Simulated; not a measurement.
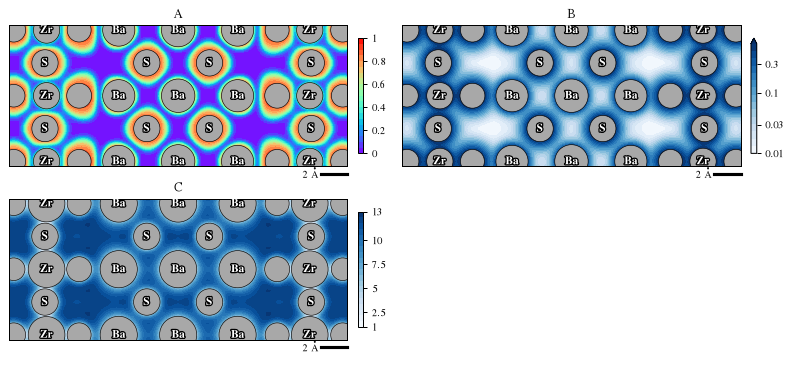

Ba₃Zr₂S₇: 3 fields on the (110) plane of the conventional cell, with unlabelled colour scales. Grey discs cover the atomic cores.

Space group P4₂/mnm.

The calculation used DFT LDA, scalar-relativistic, plane waves, PAW.

Which field does each panel show? The fields are: electron localisation function, electrostatic potential energy of an electron and valence pseudo-density.

Answer. Panel A: electron localisation function. Panel B: valence pseudo-density. Panel C: electrostatic potential energy of an electron (low next to the atoms, rising into the space between them).

Cost: the LDA cell relaxation behind this (48 atoms in its input) took 4.2 min of wall time on 8 threads of Intel Xeon at 2.7 GHz, with a peak memory of 8.7 GiB. The host was shared, so the time is rough. The program was a development build.
